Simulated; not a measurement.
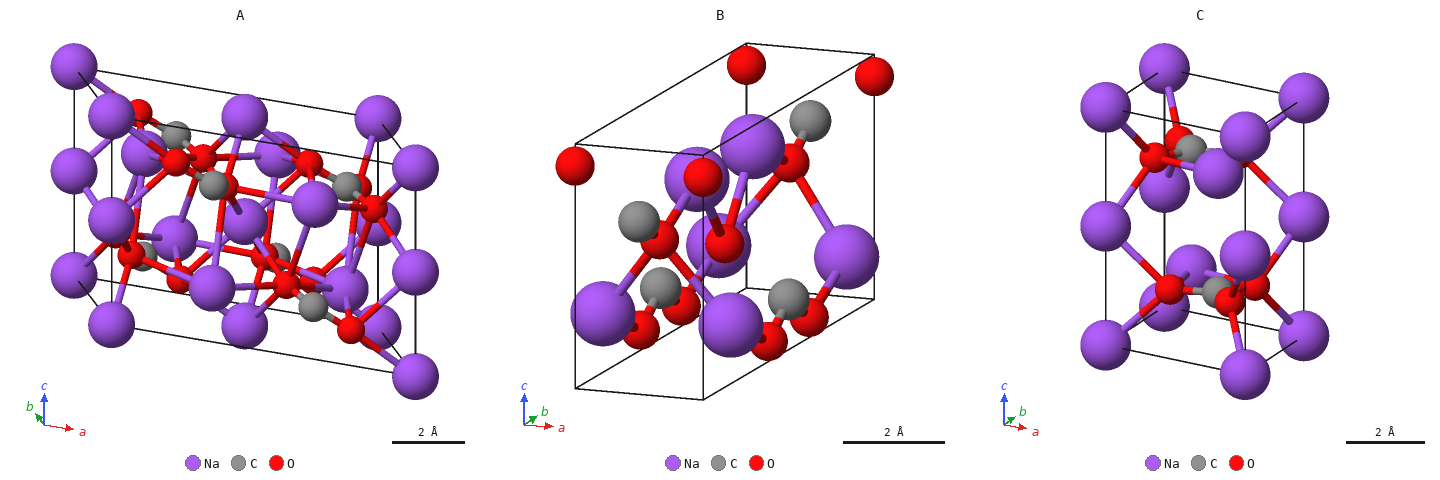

Three structures of Na₂CO₃, each relaxed to rest (conventional cells in solid outline, small ones repeated, each panel with its own scale). Method: DFT, PBEsol, plane waves, PAW, without spin polarisation.

Question: Name the structure in each panel.

Answer: A: 24 atoms a cell on a base-centred monoclinic lattice, C2/m; B: 12 atoms a cell on a body-centred orthorhombic lattice, Imm2; C: 12 atoms a cell on a primitive hexagonal lattice, P6_3/mmc.

Question: Which of these is lowest in energy, and how far above it do the others lie?

Answer: A, then C (+19 meV/atom) and B (+445 meV/atom), energies at zero smearing.

Question: Collect the results in a table.

Answer:
| panel | structure | E − E(lowest) (meV/atom) | volume (Å³/atom) | gap (eV) |
| --- | --- | --- | --- | --- |
| A | C2/m | 0 | 11.4 | 3.96 |
| C | P6_3/mmc | 19 | 12.2 | 3.21 |
| B | Imm2 | 445 | 10.9 | 3.14 |

Some of these may be structure types tried for this composition rather than known phases, and the most stable form need not be among them. Gaps are taken on the k-mesh, the band path or extra points of each run.

Time and hardware: 3 timed runs behind this (PBEsol relaxation; inputs of 6 to 12 atoms) took 16 s to 4.4 min of wall time each, on 2 to 4 threads of various Arm Neoverse and Intel Xeon processors. The hosts were shared, so the times are rough. The program was a development build.
